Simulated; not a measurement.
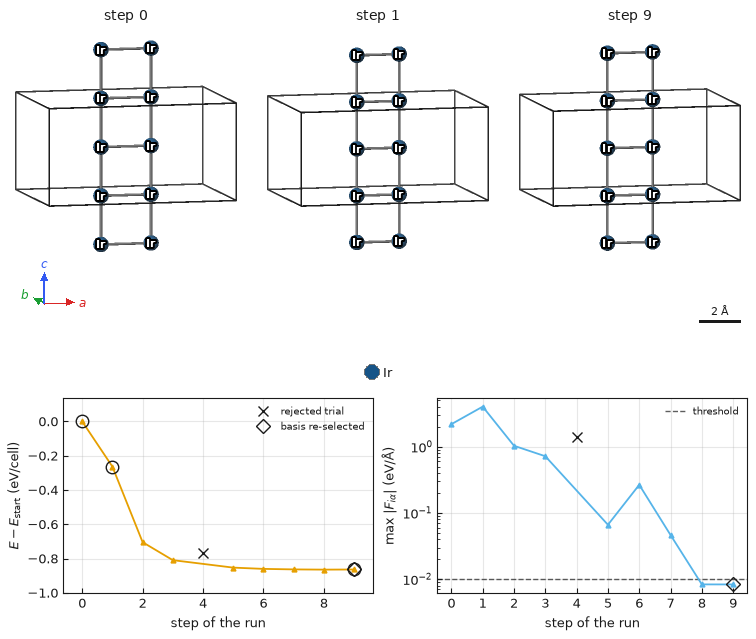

Frames of a relaxation of a wire of composition Ir, marked on the history of the run. A ball-and-stick model of the cell of the calculation, with the vacuum cut short, seen slightly off an axis.

Case: ladder chain of atoms.

Level of theory: DFT PBEsol, scalar-relativistic, plane waves, PAW. Settings: plane-wave cutoff 420 eV; k-point mesh 1 × 1 × 13; occupations gaussian; smearing width 0.05 eV; collinear spin; cell relaxed at fixed a, b, alpha, beta, gamma; force threshold 0.01 eV/Å; at most 45 steps.

> Describe the path.

After 7 accepted moves (9 points after the start) the energy has fallen by 0.864 eV per cell of the calculation. Largest force component: 2.2 eV/Å at the start, 0.0083 eV/Å at the end. The line search rejected the trial step at point 4 of the run, counted from 0. At 1 point the geometry stayed and the basis and grid were re-selected for the new cell (energy shift of 0.7 meV per cell of the calculation at most each time). The largest moves relative to the layer's centre, 0.12 Å, are those of Ir atoms. Along the periodic axis the drawn cell goes c 4.875 → 4.751 Å (−2.6 %). Among the contacts that change: Ir–Ir 2.559 → 2.310 Å, Ir–Ir 2.438 → 2.375 Å. The program noted that the starting moments weren't kept. The run may lie on a higher electronic state than the lowest, so the end point isn't shown to be the ground-state structure. Energy changes below include the shifts from bases selected anew. From step 0 to 1: Ir atoms move most (0.20 Å), energy −0.264 eV per cell of the calculation. From step 1 to 9: Ir atoms move most (0.07 Å), energy −0.600 eV per cell of the calculation.

| step | E − E(0), meV/atom | largest force component, eV/Å | note |
| --- | --- | --- | --- |
| 0 | 0.00 | 2.1886 |  |
| 1 | -65.89 | 4.0260 |  |
| 2 | -176.06 | 1.0333 |  |
| 3 | -202.28 | 0.7177 |  |
| 4 | -191.79 | 1.4246 | rejected |
| 5 | -213.14 | 0.0663 |  |
| 6 | -214.99 | 0.2659 |  |
| 7 | -215.74 | 0.0464 |  |
| 8 | -216.07 | 0.0083 |  |
| 9 | -215.88 | 0.0083 | same geometry, new basis |

Limits of the set-up: the k-point mesh may be coarse for a cell with partly filled bands.

Cost: the PBEsol cell relaxation behind this (4 atoms in its input) took 4.9 min of wall time on 2 threads of AMD EPYC (Zen 3), with a peak memory of 0.89 GiB. Command: `dft run input.yaml --threads 2 --pin off --max-ram 5120MiB --backend cpu --events-out ev --progress --plain --runs-dir out`. The host was shared, and the program was a development build.
